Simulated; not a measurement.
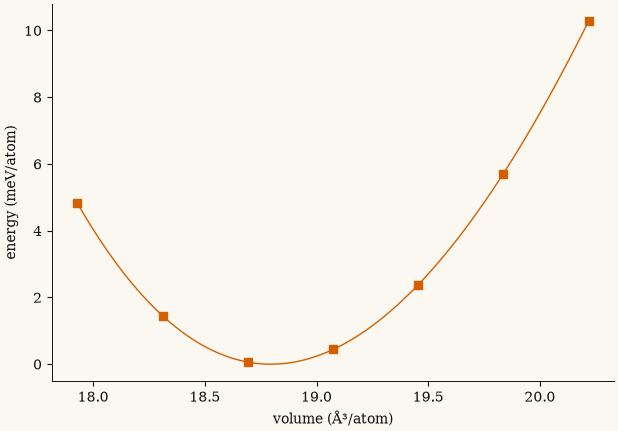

The figure shows the energy against volume for KF, space group Fm-3m (No. 225).

Structure:
```
CELL_PARAMETERS angstrom
0.00000 2.67185 2.67185
2.67185 0.00000 2.67185
2.67185 2.67185 0.00000
ATOMIC_POSITIONS crystal
K 0.00000 0.00000 0.00000
F 0.50000 0.50000 0.50000
```

How it was computed, with an electronic-structure code: all-electron LAPW DFT, no spin polarisation; energies at scaled volumes of the given cell, shape and fractions fixed, counted from the fit's minimum, third-order Birch-Murnaghan fit. Level: r2SCAN.

```json
{"setting": "k mesh", "value": "9×9×9"}
{"setting": "occupations", "value": "Fermi–Dirac"}
{"setting": "smearing width", "value": "0.05 eV"}
{"setting": "potentials", "value": "all electron LAPW, scalar relativistic"}
{"setting": "program settings", "value": "basis error eV/atom 0.001"}
```

This calculation gives: equilibrium volume 18.80 Å³/atom and bulk modulus 35.3 GPa.

Now K is replaced by Li on all its sites, which gives LiF in the same structure. The second calculation uses k mesh 11×11×11. How do these quantities change?

The equilibrium volume falls from 18.80 to 7.94 Å³/atom (−58 %) and the bulk modulus rises from 35.3 to 77.7 GPa (+120 %).

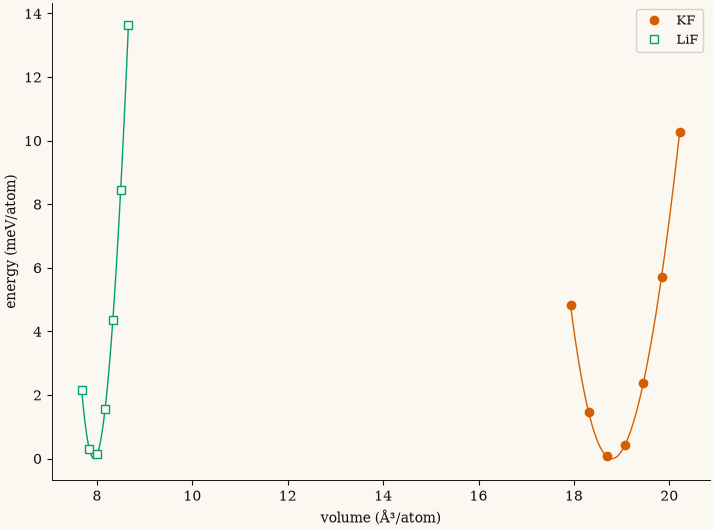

The two results together.

V0 and the bulk modulus come from third-order Birch–Murnaghan fits.

Of two timed runs behind this (r2SCAN equation of state; inputs of 2 atoms), the shorter needed 41 s of wall time and the longer 45 s, on one thread of AMD EPYC 7R43 (Zen 3). The hosts were shared with other jobs. The program was a development build.
